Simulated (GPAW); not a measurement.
# Co (P-1) in GPAW: further runs

One crystal, Co, is run at these levels: PBEsol, AM05; tasks: hyperfine couplings.

Program: GPAW 26.7.0. These are calculated values, not measurements. Logs are shortened: lines on timing, memory, paths and dates and some standing lists are left out, and cuts for length are marked. The log counts tension as positive stress, the text compression.

### 1 The cell of the first run

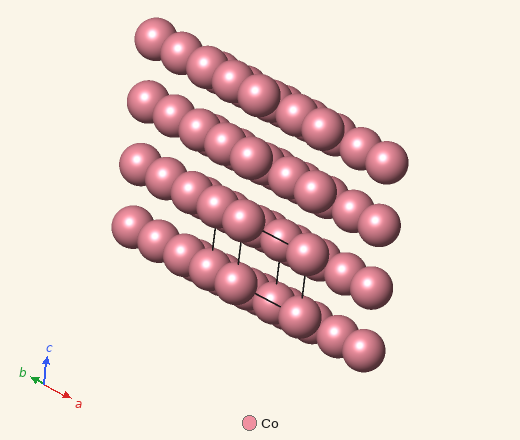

The structure, seen slightly off an axis (cobalt pink).

This isn't the form of Co at room conditions, which is hcp.

### 2 Hyperfine couplings, PBEsol, collinear spin, ferromagnetic start (cell sheared at random, sigma 0.01, atoms nudged by 0.01 Å)

File run.py:

```python
import numpy as np
from ase.dft.bandgap import bandgap
from ase.io import read, write
from ase.units import Bohr, GPa
from gpaw import GPAW, PW, setup_paths
from gpaw.elf import elf_from_dft_calculation
from gpaw.hyperfine import hyperfine_parameters

setup_paths.insert(0, '.')

atoms = read('Co.xyz')
atoms.set_initial_magnetic_moments([2.0])

calc = GPAW(mode=PW(600),
            xc='PBEsol',
            kpts={'size': (13, 13, 13), 'gamma': True},
            occupations={'name': 'fermi-dirac', 'width': 0.05},
            nbands=11,
            convergence={'density': 1e-05, 'energy': 1e-05},
            mixer={'backend': 'msr1', 'beta': 0.15},
            maxiter=50,
            txt='gpaw.txt')
atoms.calc = calc
energy = atoms.get_potential_energy()
forces = atoms.get_forces()
stress = atoms.get_stress()
calc.write('gs.gpw')
write('result.traj', atoms)
print(f'Energy: {energy:.6f} eV')
print('Forces (eV/A):')
print(forces.round(4))
print('Stress (GPa):', (stress / GPa).round(3))
print('Moments:', calc.get_magnetic_moments().round(3))
print('Fermi level:', round(calc.get_fermi_level(), 4), 'eV')
print(f'Gap: {bandgap(calc)[0]:.4f} eV, direct: {bandgap(calc, direct=True)[0]:.4f} eV')

mu_N = 3.15245125e-8  # eV/T
for core in (True, False):
    A = hyperfine_parameters(calc, exclude_core=not core)
    for a, A_vv in zip(atoms, A):
        iso = np.trace(A_vv) / 3
        dip = np.linalg.eigvalsh(A_vv - iso * np.eye(3))
        print('with core' if core else 'valence', a.symbol, f'contact field {iso / (2 * mu_N):.3f} T, dipolar',
              *(dip / (2 * mu_N)).round(3), 'T')

# fields on the real-space grid
write('density.cube', atoms, data=calc.get_pseudo_density() * Bohr**3)
write('potential.cube', atoms, data=calc.get_electrostatic_potential())
write('spin.cube', atoms, data=(calc.get_pseudo_density(spin=0) - calc.get_pseudo_density(spin=1)) * Bohr**3)
write('elf.cube', atoms, data=elf_from_dft_calculation(calc).data)
```

File Co.xyz:

```xyz
1
Lattice="-1.4145745000 1.3929095500 1.3921574700 1.4429802800 -1.3751271500 1.4027808400 1.4112696000 1.3718222500 -1.3743750600" Properties=species:S:1:pos:R:3 pbc="T T T"
Co     0.0000000000      0.0000000000      0.0000000000
```

Potentials or basis: PAW data sets generated in the run's folder for this functional, pw.

Started as:

```sh
> gpaw-setup -f PBEsol Co
> OMP_NUM_THREADS=1 python run.py
```

gpaw.txt:

```text
__  _  _
 | _ |_)|_||  |
 |__||  | ||/\| - 26.7.0

Input parameters:
  mode=PW(ecut=600.0),
  convergence={'density': 1e-05, 'energy': 1e-05},
  kpts=MonkhorstPack(size=(13, 13, 13), gamma=True),
  maxiter=50,
  mixer=MSR1(name='msr1', nmaxold=10, beta=0.15, reg=0.005, gb_scale=1.0, max_A=0.75, trust_scale=1.0, soft_lim=4.0, hard_lim=6.0, weight=20.0, sigma=0.015, g_ss=None),
  nbands=11,
  occupations=Occupations(name='fermi-dirac', width=0.05),
  xc=XC(name='PBEsol')

Diagonalizing LCAO Hamiltonian
Converting LCAO to pw mode

       Co

Atoms  # Å, Bohr magnetons
|   | symbol |        x |        y |        z |    initial magnetic moments |
|---|--------|----------|----------|----------|-----------------------------|
| 0 |     Co | 0.000000 | 0.000000 | 0.000000 | ( 0.0000,  0.0000,  2.0000) |

Unit cell  # Å
| periodic |         x |         y |         z |  lengths |     angles |
|----------|-----------|-----------|-----------|----------|------------|
|      yes | -1.414575 |  1.392910 |  1.392157 | 2.424731 | 107.690055 |
|      yes |  1.442980 | -1.375127 |  1.402781 | 2.437409 | 110.084899 |
|      yes |  1.411270 |  1.371822 | -1.374375 | 2.400518 | 109.818316 |

Number of symmetries: 2
Symmetry operations  # r_c * U_cc + t_c -> r_c
|   | kind |            matrix            |
|---|------|------------------------------|
| 0 |  E   |  1, 0, 0,  0, 1, 0,  0, 0, 1 |
| 1 |  i   | -1, 0, 0,  0,-1, 0,  0, 0,-1 |

BZ-sampling:
  Number of BZ points: 2197
  Number of IBZ points: 1099

  Monkhorst-Pack size: [13, 13, 13]
  Monkhorst-Pack shift: [0, 0, 0]

K-points  # in reciprocal-cell coordinates
|      |                                coordinates |     weight |
|------|--------------------------------------------|------------|
|    0 | (  0.00000000,   0.00000000,   0.00000000) | 0.00045517 |
|    1 | (  0.00000000,   0.00000000,   0.07692308) | 0.00091033 |
|    2 | (  0.00000000,   0.00000000,   0.15384615) | 0.00091033 |
|    3 | (  0.00000000,   0.00000000,   0.23076923) | 0.00091033 |
|    4 | (  0.00000000,   0.00000000,   0.30769231) | 0.00091033 |
|    5 | (  0.00000000,   0.00000000,   0.38461538) | 0.00091033 |
|    6 | (  0.00000000,   0.00000000,   0.46153846) | 0.00091033 |
|    7 | (  0.00000000,   0.07692308,  -0.46153846) | 0.00091033 |
|    8 | (  0.00000000,   0.07692308,  -0.38461538) | 0.00091033 |
|    9 | (  0.00000000,   0.07692308,  -0.30769231) | 0.00091033 |
|  ... |                                            |            |
| 1098 | (  0.46153846,   0.46153846,   0.46153846) | 0.00091033 |

Plane wave coefficients: 385
Cutoff: 600.0 eV

Spin-components: 2 (collinear spins)
Bands:           11
Projectors:      6
Spin-degeneracy: 1
Datatype:        complex128

Parallelization:
  kpt:    1
  domain: 1
  band:   1

Density:
  Valence electrons: 9.0
  Components: 2
  Grid points: [14 14 14]
  Charge: 0.0  # |e|

Potential:
  Grid points: [14 14 14]

species:
  Co:
    name:    Cobalt
    Z:       27.0
    valence: 9
    core:    18
    charge:  0.0  # [|e|]
    compensation charges:
      type: gauss
      rc: 0.32  # [Å]
      lmax: 2
    cutoffs:
      filter: 1.87  # [Å]
      core: 2.55  # [Å]
    projectors
    | kind |    occ | energy [eV] | rcut [Å] |
    |------|--------|-------------|----------|
    |   4s |  2.000 |      -5.488 |    1.005 |
    |   4p |  0.000 |      -1.248 |    1.058 |
    |   3d |  7.000 |      -8.230 |    1.005 |
    |    s |        |      21.723 |    1.005 |
    |    p |        |      25.963 |    1.058 |
    |    d |        |      18.981 |    1.005 |

    Using partial waves for Co as LCAO basis

Reference energy: -37868.860492  # eV

eigensolver:
  PPCG
  Converge bands: occupied
  niter=2

density mixing:
  MSR1-Mixer
  Pratt-step length: 0.15
  Maximum mixing coefficient: 0.75
  Old densities: 10
  SVD Regularization: 0.005
  Good broyden scale: 1.0
  Trust region scale: 1.0
  Backstep threshold: 4.0
  History deletion threshold: 6.0
  Fourier metric: weight=20.0, sigma=0.015

occupation numbers:
  Fermi-Dirac:
    width: 0.0500  # eV

poisson solver:
  ecut: 4800.0  # eV

xc functional:
  name: PBEsol with 2 nearest neighbor stencil

convergence criteria:
- Maximum integral of absolute [dens]ity change: 1e-05 electrons / valence electron
- Maximum [total energy] change in last 3 cyles: 1e-05 eV / valence electron
- Maximum integral of absolute [eigenst]ate change: 4e-08 eV^2 / valence electron
maximum number of iterations: 50

SCF iterations
|iter     | |      energy | eigst |  dens |  magmom |
|---------|-|-------------|-------|-------|---------|
|iter:   1| |   -8.781276 | +0.26 |       |  +2.0030|
|iter:   2| |   -8.777492 | -2.14 | -1.20 |  +1.9669|
|iter:   3| |   -8.806495 | -3.05 | -1.35 |  +1.8903|
|iter:   4| |   -8.836197 | -3.19 | -1.51 |  +1.7752|
|iter:   5| |   -8.842751 | -3.55 | -1.87 |  +1.7003|
|iter:   6| |   -8.842973 | -4.99 | -2.54 |  +1.7020|
|iter:   7| |   -8.842976 | -5.96 | -2.99 |  +1.7074|
|iter:   8| |   -8.842978c| -7.03 | -3.52 |  +1.7091|
|iter:   9| |   -8.842978c| -8.01c| -4.26 |  +1.7094|
|iter:  10| |   -8.842978c| -8.22c| -4.98 |  +1.7094|
|iter:  11| |   -8.842978c| -9.34c| -5.55c|  +1.7094|

Converged in 11 steps
Energy contributions relative to reference atoms: (reference = -37868.860492)

Energy contributions:
  Kinetic:           7.910746
  Coulomb:          -6.333759
  Zero:             -0.052835
  External:          0.000000
  Xc:              -10.360370
  Entropy:          -0.013521
  Spinorbit:         0.000000
  ----------------------------
  Free energy:      -8.849739
  Extrapolated:     -8.842978

dipole moment: (-3.899248, -3.763635, -3.847484)  # |e|*Ang

Total magnetic moment: (0.000000, 0.000000, 1.709373)

Local magnetic moments
|        x |        y |        z |
|----------|----------|----------|
| 0.000000 | 0.000000 | 1.760633 |  # Co   0

Fermi level: 10.592
Eigenvalues  # (at kpt = [0.000, 0.000, 0.000])
| band index |      eig [eV] | occ [0-1] |      eig [eV] | occ [0-1] |
|------------|---------------|-----------|---------------|-----------|
|          0 |         1.217 |     1.000 |         1.312 |     1.000 |
|          1 |         7.449 |     1.000 |         8.971 |     1.000 |
|          2 |         7.550 |     1.000 |         9.099 |     1.000 |
|          3 |         7.705 |     1.000 |         9.302 |     1.000 |
|          4 |         8.671 |     1.000 |        10.776 |     0.025 |
|          5 |         8.746 |     1.000 |        10.969 |     0.001 |
|          6 |        35.428 |     0.000 |        35.227 |     0.000 |
|          7 |        36.140 |     0.000 |        35.938 |     0.000 |
|          8 |        36.431 |     0.000 |        36.245 |     0.000 |
|          9 |        40.259 |     0.000 |        40.475 |     0.000 |
|         10 |        40.804 |     0.000 |        40.965 |     0.000 |

No gap
No difference between direct/indirect transitions

Forces  # eV/Ang
|       x |       y |       z |
|---------|---------|---------|
| 0.00000 | 0.00000 | 0.00000 |  # Co   0

Stress tensor  # eV/Ang^3
|         x |         y |        z |
|-----------|-----------|----------|
|  0.047935 | -0.002469 | 0.017875 |
| -0.002469 |  0.060006 | 0.011545 |
|  0.017875 |  0.011545 | 0.056867 |

# Writing to gs.gpw (mode='')
```

stdout:

```text
Energy: -8.842978 eV
Forces (eV/A):
[[0. 0. 0.]]
Stress (GPa): [ 7.68   9.614  9.111  1.85   2.864 -0.396]
Moments: [1.761]
Fermi level: 10.5916 eV
Gap: 0.0000 eV, direct: 0.0000 eV
with core Co contact field -19.549 T, dipolar -0.656 -0.089 0.745 T
valence Co contact field 2.977 T, dipolar -0.656 -0.089 0.745 T
```

Run time: 2.6 min. Hardware: 1 thread of Arm Neoverse V2, shared host; peak memory 0.38 GiB.

Results:

| Property | Result |
| --- | --- |
| Free energy | -8.8497 eV |
| Pressure | -8.8 GPa |
| Band gap on the k mesh | none (metal or under the smearing width) |
| Net moment | 1.71 μB per cell |
| Site moments | Co +1.76 μB |

Levels at points of the mesh, in eV from the Fermi level:
Spin up:
| k point | band 2 | band 3 | band 4 | band 5 | band 6 | band 7 |
| --- | --- | --- | --- | --- | --- | --- |
| (0.00, 0.00, 0.00) | -3.14 | -3.04 | -2.89 | -1.92 | -1.85 | 24.84 |
Spin down:
```
           k point  band 1  band 2  band 3  band 4  band 5  band 6  band 7
(0.00, 0.00, 0.00)   -9.28   -1.62   -1.49   -1.29    0.18    0.38   24.64
```

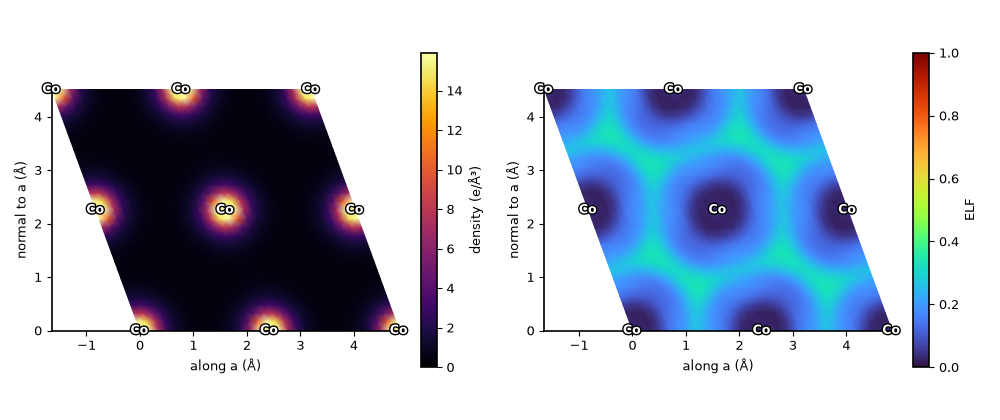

Density (left) and ELF (right) in the ac plane at y = 0.000 (fractional), which holds Co. Only atoms in the plane are labelled; the density scale stops at 15.91 e/Å³. Both are smooth PAW fields of the valence electrons: close to the nuclei they are not physical.

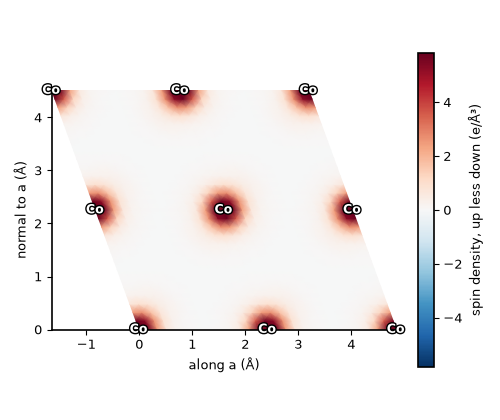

Spin density in the ac plane at y = 0.000 (fractional), which holds Co.

Caveat: the dipolar part lacks the spin inside other atoms' spheres.

(Part 1 of 2 ends here.)
